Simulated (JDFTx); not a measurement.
**Run report: Bi, geometry relaxation (part 1 of 3)**

The run: geometry relaxation of Bi (R-3m, 2 atoms in the cell). Method and program: Kohn-Sham DFT of a periodic cell, RPBE, PseudoDojo-SR-PBE-0.4.1-standard, no spin polarisation (JDFTx 1.7.0 (patched build)).

The structure derives from an entry of the Crystallography Open Database.

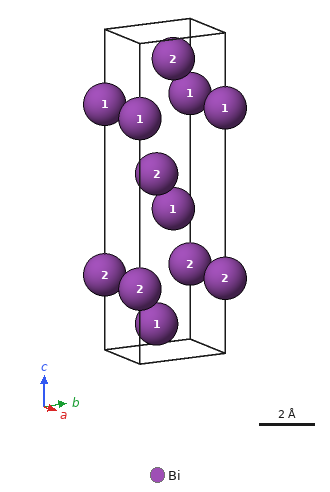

**Figure 1.** The structure as given in the input (spheres-only view of the cell 3 times as large as that of the calculation, set on its symmetry axes, seen slightly off an axis; atoms are numbered from 1 in the order of the input). An atom can appear more than once, as a periodic image.

**Input file**
```
lattice \
    4.2849539876    -4.2849539876     0.0000000000 \
    2.4739193382     2.4739193382    -4.9478386764 \
    7.4417414788     7.4417414788     7.4417414788
coords-type Lattice
ion Bi     0.7660000000     0.7660000000     0.7660000000 1
ion Bi     0.2340000000     0.2340000000     0.2340000000 1

ion-species pseudo/Bi.upf
elec-cutoff 33 264
elec-ex-corr gga-x-rpbe gga-c-pbe
kpoint-folding 6 6 6
elec-smearing Fermi 0.0018374661
elec-n-bands 22
electronic-SCF nIterations 100 energyDiffThreshold 1e-09
electronic-minimize nIterations 30 energyDiffThreshold 1e-7
forces-output-coords Cartesian
lattice-minimize nIterations 40 energyDiffThreshold 1e-6

dump-name run.$VAR
dump End Ecomponents EigStats BandEigs Kpoints Forces Stress
```

Launch command:
```bash
jdftx -c 1 -i Bi.in -o Bi.out
```

**Log**
```
*************** JDFTx 1.7.0 (patched build) ***************

Input parsed successfully to the following command list (including defaults):
[... the input with its defaults ...]

---------- Setting up symmetries ----------

Non-trivial transmission matrix:
[   1   0   0  ]
[  -1   1   0  ]
[   0  -1   1  ]
with reduced lattice vectors:
[      8.569908     -4.284954      0.000000  ]
[      0.000000      7.421758     -4.947839  ]
[      0.000000      0.000000      7.441741  ]

Found 12 point-group symmetries of the bravais lattice
Found 12 space-group symmetries with basis
Applied RMS atom displacement 0 bohrs to make symmetries exact.

---------- Initializing the Grid ----------
R =
[      4.28495     -4.28495            0  ]
[      2.47392      2.47392     -4.94784  ]
[      7.44174      7.44174      7.44174  ]
unit cell volume = 473.323
G =
[   0.733168   0.423295   0.281439  ]
[  -0.733168   0.423295   0.281439  ]
[ -3.415e-18   -0.84659   0.281439  ]
Minimum fftbox size, Smin = [  68  68  68  ]
Chosen fftbox size, S = [  70  70  70  ]

---------- Initializing tighter grid for wavefunction operations ----------
R =
[      4.28495     -4.28495            0  ]
[      2.47392      2.47392     -4.94784  ]
[      7.44174      7.44174      7.44174  ]
unit cell volume = 473.323
G =
[   0.733168   0.423295   0.281439  ]
[  -0.733168   0.423295   0.281439  ]
[ -3.415e-18   -0.84659   0.281439  ]
Minimum fftbox size, Smin = [  48  48  48  ]
Chosen fftbox size, S = [  48  48  48  ]

---------- Exchange Correlation functional ----------
Initialized LibXC exchange functional 'Hammer, Hansen, and Norskov'
Initialized LibXC correlation functional 'Perdew, Burke & Ernzerhof'

---------- Setting up pseudopotentials ----------
Width of ionic core gaussian charges (only for fluid interactions / plotting) set to 0

Reading pseudopotential file 'pseudo/Bi.upf':
  'Bi' pseudopotential, 'PBE' functional
  Generated using ONCVPSP code by D. R. Hamann
  15 valence electrons, 3 orbitals, 6 projectors, 1001 radial grid points, with lMax = 2
    5D    l: 2   occupation: 10.0   eigenvalue: -0.995255
    6S    l: 0   occupation:  2.0   eigenvalue: -0.532019
    6P    l: 1   occupation:  3.0   eigenvalue: -0.167981
  Core radius for overlap checks: 2.36 bohrs.

Initialized 1 species with 2 total atoms.

Folded 1 k-points by 6x6x6 to 216 k-points.

---------- Setting up k-points, bands, fillings ----------
Reduced to 32 k-points under symmetry.
Computing the number of bands and number of electrons
Calculating initial fillings.
nElectrons:  30.000000   nBands: 22   nStates: 32

----- Setting up reduced wavefunction bases (one per k-point) -----
average nbasis = 4285.894 , ideal nbasis = 4285.707

---------- Setting up ewald sum ----------
Optimum gaussian width for ewald sums = 2.819641 bohr.
Real space sum over 1331 unit cells with max indices [  5  5  5  ]
Reciprocal space sum over 2197 terms with max indices [  6  6  6  ]

---------- Allocating electronic variables ----------
Initializing wave functions:  linear combination of atomic orbitals
Note: number of bands (22) exceeds available atomic orbitals (18)
Bi pseudo-atom occupations:   s ( 2 )  p ( 3 )  d ( 10 )
	FillingsUpdate:  mu: +0.374394042  nElectrons: 30.000000
LCAOMinimize: Iter:   0  F: -142.6113920516887390  |grad|_K:  2.125e-04  alpha:  1.000e+00
	FillingsUpdate:  mu: +0.374436077  nElectrons: 30.000000
LCAOMinimize: Iter:   1  F: -142.6116216769249547  |grad|_K:  7.271e-06  alpha:  6.563e-01  linmin:  1.574e-03  cgtest: -6.062e-03
	FillingsUpdate:  mu: +0.374432180  nElectrons: 30.000000
LCAOMinimize: Iter:   2  F: -142.6116220846110423  |grad|_K:  2.799e-07  alpha:  9.960e-01  linmin:  3.945e-04  cgtest:  5.609e-03
	FillingsUpdate:  mu: +0.374432914  nElectrons: 30.000000
LCAOMinimize: Iter:   3  F: -142.6116220851769185  |grad|_K:  2.466e-08  alpha:  9.336e-01  linmin:  3.270e-03  cgtest: -1.276e-02
LCAOMinimize: Converged (|Delta F|<1.000000e-06 for 2 iters).

--------- Lattice Minimization ---------

-------- Electronic minimization -----------
Will mix electronic density at each iteration.
	FillingsUpdate:  mu: +0.374432914  nElectrons: 30.000000
	FillingsUpdate:  mu: +0.366152765  nElectrons: 30.000000
SCF: Cycle:  0   F: -142.642098884847712   dF: -3.048e-02   |Residual|: 3.032e-02   |deigs|: 9.418e-02
	FillingsUpdate:  mu: +0.365945208  nElectrons: 30.000000
SCF: Cycle:  1   F: -142.643523211065144   dF: -1.424e-03   |Residual|: 1.422e-02   |deigs|: 6.004e-03
	FillingsUpdate:  mu: +0.366072621  nElectrons: 30.000000
SCF: Cycle:  2   F: -142.643694138723930   dF: -1.709e-04   |Residual|: 5.967e-03   |deigs|: 1.388e-03
	FillingsUpdate:  mu: +0.366293455  nElectrons: 30.000000
SCF: Cycle:  3   F: -142.643699770615513   dF: -5.632e-06   |Residual|: 1.374e-03   |deigs|: 4.025e-04
	FillingsUpdate:  mu: +0.366341186  nElectrons: 30.000000
SCF: Cycle:  4   F: -142.643701701007643   dF: -1.930e-06   |Residual|: 5.081e-04   |deigs|: 2.112e-04
	FillingsUpdate:  mu: +0.366391511  nElectrons: 30.000000
SCF: Cycle:  5   F: -142.643702203255003   dF: -5.022e-07   |Residual|: 1.815e-04   |deigs|: 1.672e-04
	FillingsUpdate:  mu: +0.366410453  nElectrons: 30.000000
SCF: Cycle:  6   F: -142.643702305763668   dF: -1.025e-07   |Residual|: 7.407e-05   |deigs|: 8.581e-05
	FillingsUpdate:  mu: +0.366414227  nElectrons: 30.000000
SCF: Cycle:  7   F: -142.643702332676895   dF: -2.691e-08   |Residual|: 1.800e-05   |deigs|: 5.623e-05
	FillingsUpdate:  mu: +0.366414290  nElectrons: 30.000000
SCF: Cycle:  8   F: -142.643702338240217   dF: -5.563e-09   |Residual|: 8.690e-06   |deigs|: 4.263e-05
	FillingsUpdate:  mu: +0.366414197  nElectrons: 30.000000
SCF: Cycle:  9   F: -142.643702340269954   dF: -2.030e-09   |Residual|: 4.947e-06   |deigs|: 4.852e-05
	FillingsUpdate:  mu: +0.366414335  nElectrons: 30.000000
SCF: Cycle: 10   F: -142.643702340655750   dF: -3.858e-10   |Residual|: 1.319e-06   |deigs|: 1.310e-05
	FillingsUpdate:  mu: +0.366414321  nElectrons: 30.000000
SCF: Cycle: 11   F: -142.643702340842111   dF: -1.864e-10   |Residual|: 5.655e-07   |deigs|: 2.061e-05
SCF: Converged (|Delta E|<1.000000e-09 for 2 iters).

Setting wave functions to eigenvectors of Hamiltonian
# Lattice vectors:
R =
[      4.28495     -4.28495            0  ]
[      2.47392      2.47392     -4.94784  ]
[      7.44174      7.44174      7.44174  ]
unit cell volume = 473.323

# Strain tensor in Cartesian coordinates:
[            0            0            0  ]
[            0            0            0  ]
[            0            0            0  ]

# Stress tensor in Cartesian coordinates [Eh/a0^3]:
[ -0.000117547            0            0  ]
[            0 -0.000117547            0  ]
[            0            0 -0.000120545  ]

# Ionic positions in lattice coordinates:
ion Bi   0.766000000000000   0.766000000000000   0.766000000000000 1
ion Bi   0.234000000000000   0.234000000000000   0.234000000000000 1

# Forces in Cartesian coordinates:
force Bi   0.000000000000000  -0.000000000000000  -0.003254067463655 1
force Bi  -0.000000000000000   0.000000000000000   0.003254067463654 1

# Energy components:
   Eewald =     -102.6603808731440779
       EH =       35.4050832715679746
     Eloc =     -101.2447825303086688
      Enl =      -30.5979384458701418
      Exc =      -43.4072050962709426
 Exc_core =       21.5304020494502169
       KE =       78.3312496629501851
-------------------------------------
     Etot =     -142.6435719616254119
       TS =        0.0001303792166988
-------------------------------------
        F =     -142.6437023408421112

LatticeMinimize: Iter:   0  F: -142.643702340842111  |grad|_K:  1.329e-02

#--- Lowdin population analysis ---
# oxidation-state Bi +0.023 +0.023

-------- Electronic minimization -----------
Will mix electronic density at each iteration.
	FillingsUpdate:  mu: +0.366414321  nElectrons: 30.000000
	FillingsUpdate:  mu: +0.364851015  nElectrons: 30.000000
SCF: Cycle:  0   F: -142.643872660573322   dF: -6.068e-06   |Residual|: 4.117e-04   |deigs|: 1.257e-05
	FillingsUpdate:  mu: +0.364859144  nElectrons: 30.000000
SCF: Cycle:  1   F: -142.643873060582052   dF: -4.000e-07   |Residual|: 1.591e-04   |deigs|: 4.234e-05
	FillingsUpdate:  mu: +0.364863585  nElectrons: 30.000000
SCF: Cycle:  2   F: -142.643873118344942   dF: -5.776e-08   |Residual|: 6.951e-05   |deigs|: 2.736e-05
	FillingsUpdate:  mu: +0.364864368  nElectrons: 30.000000
SCF: Cycle:  3   F: -142.643873122284248   dF: -3.939e-09   |Residual|: 2.338e-05   |deigs|: 4.944e-06
	FillingsUpdate:  mu: +0.364864921  nElectrons: 30.000000
SCF: Cycle:  4   F: -142.643873123374590   dF: -1.090e-09   |Residual|: 9.038e-06   |deigs|: 2.882e-06
	FillingsUpdate:  mu: +0.364864722  nElectrons: 30.000000
SCF: Cycle:  5   F: -142.643873123554300   dF: -1.797e-10   |Residual|: 4.219e-06   |deigs|: 2.542e-06
	FillingsUpdate:  mu: +0.364864661  nElectrons: 30.000000
SCF: Cycle:  6   F: -142.643873123605317   dF: -5.102e-11   |Residual|: 1.428e-06   |deigs|: 4.209e-06
SCF: Converged (|Delta E|<1.000000e-09 for 2 iters).

Setting wave functions to eigenvectors of Hamiltonian
LatticeMinimize: 	Wolfe criterion not satisfied: alpha: 1  (E-E0)/|gdotd0|: -0.966428  gdotd/gdotd0: 0.933305 (taking cubic step)

-------- Electronic minimization -----------
Will mix electronic density at each iteration.
	FillingsUpdate:  mu: +0.364864661  nElectrons: 30.000000
	FillingsUpdate:  mu: +0.361757816  nElectrons: 30.000000
SCF: Cycle:  0   F: -142.644178221084928   dF: -2.436e-05   |Residual|: 8.174e-04   |deigs|: 1.644e-05
	FillingsUpdate:  mu: +0.361773636  nElectrons: 30.000000
SCF: Cycle:  1   F: -142.644179495356326   dF: -1.274e-06   |Residual|: 3.227e-04   |deigs|: 8.379e-05
	FillingsUpdate:  mu: +0.361782791  nElectrons: 30.000000
SCF: Cycle:  2   F: -142.644179705924017   dF: -2.106e-07   |Residual|: 1.330e-04   |deigs|: 5.524e-05
	FillingsUpdate:  mu: +0.361784244  nElectrons: 30.000000
SCF: Cycle:  3   F: -142.644179716382467   dF: -1.046e-08   |Residual|: 4.926e-05   |deigs|: 7.397e-06
	FillingsUpdate:  mu: +0.361785425  nElectrons: 30.000000
SCF: Cycle:  4   F: -142.644179719763571   dF: -3.381e-09   |Residual|: 1.853e-05   |deigs|: 4.655e-06
	FillingsUpdate:  mu: +0.361785140  nElectrons: 30.000000
SCF: Cycle:  5   F: -142.644179720237020   dF: -4.734e-10   |Residual|: 9.518e-06   |deigs|: 2.493e-06
	FillingsUpdate:  mu: +0.361784878  nElectrons: 30.000000
SCF: Cycle:  6   F: -142.644179720366168   dF: -1.291e-10   |Residual|: 3.490e-06   |deigs|: 3.517e-06
SCF: Converged (|Delta E|<1.000000e-09 for 2 iters).

Setting wave functions to eigenvectors of Hamiltonian
# Lattice vectors:
R =
[      4.29674     -4.29674            0  ]
[      2.48072      2.48072     -4.96144  ]
[      7.46273      7.46273      7.46273  ]
unit cell volume = 477.272

# Strain tensor in Cartesian coordinates:
[    0.0027499            0            0  ]
[            0    0.0027499            0  ]
[            0            0   0.00282007  ]

# Stress tensor in Cartesian coordinates [Eh/a0^3]:
[ -9.81388e-05            0            0  ]
[            0 -9.81388e-05            0  ]
[            0            0 -0.000102125  ]

# Ionic positions in lattice coordinates:
ion Bi   0.765563001295697   0.765563001295697   0.765563001295697 1
ion Bi   0.234436998704303   0.234436998704303   0.234436998704303 1

# Forces in Cartesian coordinates:
force Bi   0.000000000000001  -0.000000000000000  -0.001572818126286 1
force Bi  -0.000000000000000  -0.000000000000000   0.001572818126286 1

# Energy components:
   Eewald =     -102.4066381241707546
       EH =       35.5352785890125702
     Eloc =     -101.6228130080257870
      Enl =      -30.6028098965634854
      Exc =      -43.4021941268104570
 Exc_core =       21.5304020208748277
       KE =       78.3247252508053293
-------------------------------------
     Etot =     -142.6440492948777603
       TS =        0.0001304254884197
-------------------------------------
        F =     -142.6441797203661679

LatticeMinimize: Iter:   1  F: -142.644179720366168  |grad|_K:  1.078e-02  alpha:  3.000e+00  linmin: -3.539e-01

#--- Lowdin population analysis ---
# oxidation-state Bi +0.022 +0.022

-------- Electronic minimization -----------
Will mix electronic density at each iteration.
	FillingsUpdate:  mu: +0.361784878  nElectrons: 30.000000
	FillingsUpdate:  mu: +0.348192768  nElectrons: 30.000000
SCF: Cycle:  0   F: -142.645067216120452   dF: -3.281e-04   |Residual|: 2.073e-03   |deigs|: 8.380e-05
	FillingsUpdate:  mu: +0.348284965  nElectrons: 30.000000
SCF: Cycle:  1   F: -142.645072671662234   dF: -5.456e-06   |Residual|: 8.573e-04   |deigs|: 3.750e-04
	FillingsUpdate:  mu: +0.348352555  nElectrons: 30.000000
SCF: Cycle:  2   F: -142.645073938728160   dF: -1.267e-06   |Residual|: 2.736e-04   |deigs|: 2.636e-04
	FillingsUpdate:  mu: +0.348363077  nElectrons: 30.000000
SCF: Cycle:  3   F: -142.645073994200203   dF: -5.547e-08   |Residual|: 1.495e-04   |deigs|: 1.260e-05
	FillingsUpdate:  mu: +0.348378796  nElectrons: 30.000000
SCF: Cycle:  4   F: -142.645074008493737   dF: -1.429e-08   |Residual|: 5.185e-05   |deigs|: 2.473e-05
	FillingsUpdate:  mu: +0.348379854  nElectrons: 30.000000
SCF: Cycle:  5   F: -142.645074013705226   dF: -5.211e-09   |Residual|: 2.480e-05   |deigs|: 4.073e-06
	FillingsUpdate:  mu: +0.348380206  nElectrons: 30.000000
SCF: Cycle:  6   F: -142.645074014476421   dF: -7.712e-10   |Residual|: 1.282e-05   |deigs|: 6.934e-06
	FillingsUpdate:  mu: +0.348380570  nElectrons: 30.000000
SCF: Cycle:  7   F: -142.645074014748218   dF: -2.718e-10   |Residual|: 6.533e-06   |deigs|: 1.527e-06
SCF: Converged (|Delta E|<1.000000e-09 for 2 iters).

Setting wave functions to eigenvectors of Hamiltonian
# Lattice vectors:
R =
[      4.33103     -4.33103            0  ]
[      2.50052      2.50052     -5.00105  ]
[      7.52513      7.52513      7.52513  ]
unit cell volume = 488.976

# Strain tensor in Cartesian coordinates:
[    0.0107537            0            0  ]
[            0    0.0107537            0  ]
[            0            0    0.0112061  ]

# Stress tensor in Cartesian coordinates [Eh/a0^3]:
[ -5.13259e-05            0            0  ]
[            0 -5.13259e-05            0  ]
[            0            0 -5.87396e-05  ]

# Ionic positions in lattice coordinates:
ion Bi   0.765087783751444   0.765087783751444   0.765087783751444 1
ion Bi   0.234912216248556   0.234912216248556   0.234912216248556 1

# Forces in Cartesian coordinates:
force Bi   0.000000000000000  -0.000000000000000   0.001383056679206 1
force Bi  -0.000000000000000  -0.000000000000000  -0.001383056679206 1

# Energy components:
   Eewald =     -101.6143682707052704
       EH =       35.9705298101234874
     Eloc =     -102.8355410797578600
      Enl =      -30.6139318279993162
      Exc =      -43.3893052371959342
 Exc_core =       21.5304020176252315
       KE =       78.3072719619298852
-------------------------------------
     Etot =     -142.6449426259798088
       TS =        0.0001313887684167
-------------------------------------
        F =     -142.6450740147482179

LatticeMinimize: Iter:   2  F: -142.645074014748218  |grad|_K:  6.177e-03  alpha:  1.000e+00  linmin: -6.499e-01

#--- Lowdin population analysis ---
# oxidation-state Bi +0.021 +0.021

-------- Electronic minimization -----------
Will mix electronic density at each iteration.
	FillingsUpdate:  mu: +0.348380570  nElectrons: 30.000000
	FillingsUpdate:  mu: +0.334921757  nElectrons: 30.000000
SCF: Cycle:  0   F: -142.645542525649205   dF: -3.200e-04   |Residual|: 1.940e-03   |deigs|: 8.616e-05
	FillingsUpdate:  mu: +0.335040313  nElectrons: 30.000000
SCF: Cycle:  1   F: -142.645549168601917   dF: -6.643e-06   |Residual|: 9.039e-04   |deigs|: 3.759e-04
	FillingsUpdate:  mu: +0.335143662  nElectrons: 30.000000
SCF: Cycle:  2   F: -142.645550778927969   dF: -1.610e-06   |Residual|: 3.515e-04   |deigs|: 2.857e-04
	FillingsUpdate:  mu: +0.335171298  nElectrons: 30.000000
SCF: Cycle:  3   F: -142.645550859420069   dF: -8.049e-08   |Residual|: 1.680e-04   |deigs|: 3.808e-05
	FillingsUpdate:  mu: +0.335195976  nElectrons: 30.000000
SCF: Cycle:  4   F: -142.645550882768191   dF: -2.335e-08   |Residual|: 5.540e-05   |deigs|: 3.283e-05
	FillingsUpdate:  mu: +0.335196042  nElectrons: 30.000000
SCF: Cycle:  5   F: -142.645550888040475   dF: -5.272e-09   |Residual|: 2.810e-05   |deigs|: 1.850e-06
	FillingsUpdate:  mu: +0.335197174  nElectrons: 30.000000
SCF: Cycle:  6   F: -142.645550889553903   dF: -1.513e-09   |Residual|: 1.339e-05   |deigs|: 5.833e-06
	FillingsUpdate:  mu: +0.335197421  nElectrons: 30.000000
SCF: Cycle:  7   F: -142.645550889886977   dF: -3.331e-10   |Residual|: 5.673e-06   |deigs|: 2.120e-06
	FillingsUpdate:  mu: +0.335197478  nElectrons: 30.000000
SCF: Cycle:  8   F: -142.645550889998020   dF: -1.110e-10   |Residual|: 1.313e-06   |deigs|: 1.197e-06
SCF: Converged (|Delta E|<1.000000e-09 for 2 iters).

Setting wave functions to eigenvectors of Hamiltonian
# Lattice vectors:
R =
[      4.36473     -4.36473            0  ]
[      2.51998      2.51998     -5.03996  ]
[      7.59027      7.59027      7.59027  ]
unit cell volume = 500.913

# Strain tensor in Cartesian coordinates:
[     0.018618            0            0  ]
[            0     0.018618            0  ]
[            0            0    0.0199585  ]

# Stress tensor in Cartesian coordinates [Eh/a0^3]:
[ -1.50591e-05            0            0  ]
[            0 -1.50591e-05            0  ]
[            0            0 -2.81272e-05  ]

# Ionic positions in lattice coordinates:
ion Bi   0.765571020222326   0.765571020222326   0.765571020222326 1
ion Bi   0.234428979777674   0.234428979777674   0.234428979777674 1

# Forces in Cartesian coordinates:
force Bi   0.000000000000000   0.000000000000000   0.002333203782420 1
force Bi   0.000000000000000  -0.000000000000000  -0.002333203782420 1

# Energy components:
   Eewald =     -100.7676624474939331
       EH =       36.4685060541862924
     Eloc =     -104.1684185882985361
      Enl =      -30.6214437823592540
      Exc =      -43.3785758339050247
 Exc_core =       21.5304017662821643
       KE =       78.2917757506209000
-------------------------------------
     Etot =     -142.6454170809673769
       TS =        0.0001338090306502
-------------------------------------
        F =     -142.6455508899980202

LatticeMinimize: Iter:   3  F: -142.645550889998020  |grad|_K:  4.004e-03  alpha:  1.000e+00  linmin: -7.749e-01
```
